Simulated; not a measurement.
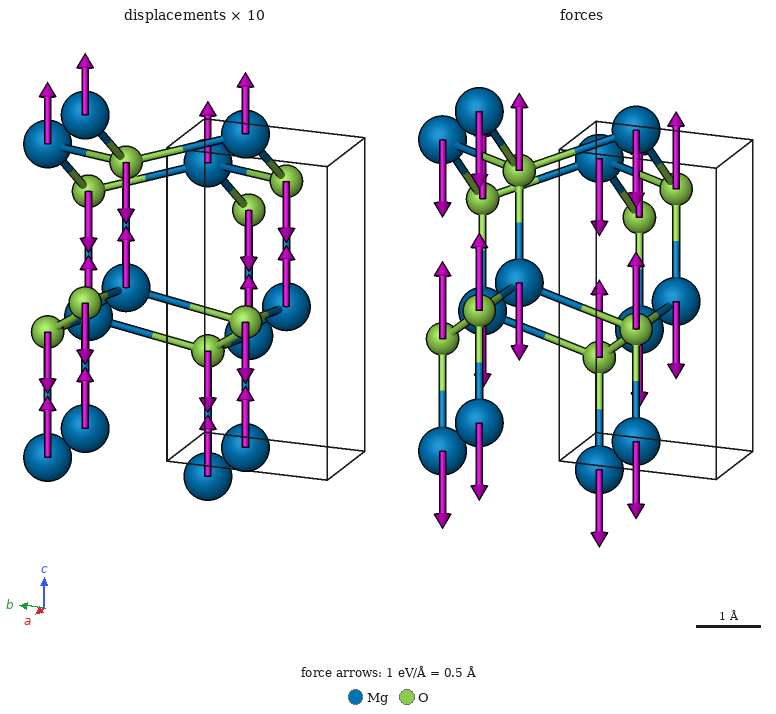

Left: a symmetric starting cell of MgO, with purple arrows for the displacements applied to it (without the part that the change of the cell carries along). Right: the displaced structure with the computed forces. Besides, the cell is strained by −0.7 % along c and −2.2 % across it (volume −5.0 %). The picture is a ball-and-stick view of the cell of the calculation, repeated 2 × 2 × 1 with one cell outlined, seen from a free direction.

Method: DFT PBEsol, scalar-relativistic, plane waves, PAW. Set-up: plane-wave cutoff 420 eV; k-point mesh 9 × 9 × 6; occupations gaussian; smearing width 0.02 eV; no spin polarisation.

**How do the forces relate to the distortion?**

Atoms are displaced by 0.10 Å relative to the cell. No relaxation follows. The starting cell wasn't computed here and needn't be at equilibrium, so the pressure needn't be due to the change alone. The pressure is 11.9 GPa (not all of it need come from the change, since the unchanged cell can be under pressure at this level too). The principal stresses (compression positive) are 32.4 GPa along c and 1.6 GPa across it. The largest forces, 2.5 eV/Å, act on Mg and O. The forces point straight back along the displacements (cosine −1.00). Near-neighbour distances before and after: Mg–O 1.995 → 1.782 Å, Mg–O 1.973 → 1.992 Å. The space group stays P6_3mc (No. 186).

The PBEsol single point behind this (4 atoms in its input) took 10 s of wall time on one thread (processor not recorded). The command was `dft run input.yaml --threads 1 --pin off --max-ram 1331MiB --backend cpu --events-out ev --progress --plain --runs-dir out`. The program was a development build.
